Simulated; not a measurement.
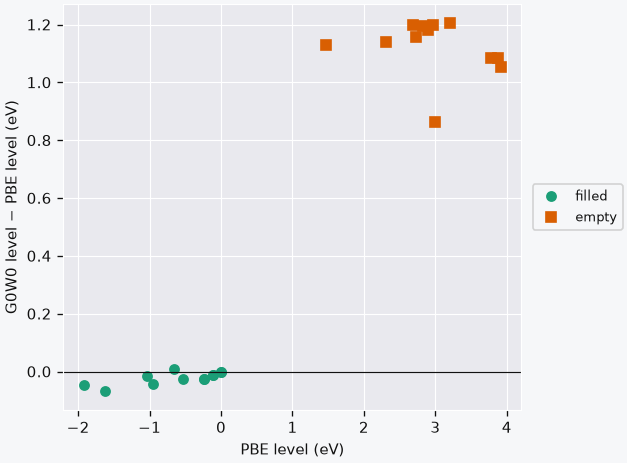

Change of each level from PBE to G0W0 against its PBE energy, both sets counted from their own valence top.

System: Zn₂SeS, space group R3m, 4 atoms in the primitive cell, relaxed with r2SCAN; a = 3.908 Å, c = 19.162 Å (hexagonal axes). Starting point: PBE, built-in PAW set, no spin polarisation, no spin-orbit coupling, 4×4×4 k mesh, 420 eV cutoff, fixed occupations. Many-body step: G0W0 with empty bands 252, screening cutoff 120 eV and frequency treatment contour deformation.

By how much does the gap open?

Answer. Over the k points that were corrected, the smallest gap goes from 1.48 eV in PBE (direct at Γ) to 2.61 eV in G0W0 (direct at Γ), a change of +1.13 eV (+77 %).

Is the correction a rigid shift of the empty levels?

Answer. Counted from the valence top, the lowest empty level moves by +1.13 eV at Γ, +1.20 eV at Z and +1.14 eV at F; over the 6 points that were corrected the shifts run from +1.08 to +1.20 eV: a spread of 0.12 eV on a mean of 1.14 eV, so one scissor shift describes this level well.

What are the quasiparticle weights at the band edges?

Answer. The quasiparticle weight (renormalisation factor) lies between 0.76 and 0.79 for the top filled and first empty levels.

| k point | PBE direct gap (eV) | G0W0 direct gap (eV) |
| --- | --- | --- |
| Γ | 1.48 | 2.61 |
| Z | 2.92 | 4.15 |
| F | 3.68 | 4.86 |

The k mesh is coarse (spacing up to 0.47 Å⁻¹), so the values aren't converged. The filled d shell of Zn makes such GW gaps lie low. Spin-orbit coupling is left out, which matters for Se. The cell comes from a database of computed structures, and whether it is the stable form of this composition wasn't checked. Bands, cutoffs and mesh are finite, so these values aren't at the basis limit.

Cost: the run behind this (4 atoms in its input) took 8.3 min (wall time) on 2 threads of Arm Neoverse N1, with a peak memory of 0.87 GiB. Launch command: `dft run input.yaml --threads 2 --pin off --max-ram 2211MiB --backend cpu --events-out ev --progress --plain --runs-dir out`. The host was shared, so the time is rough. The program was a development build.
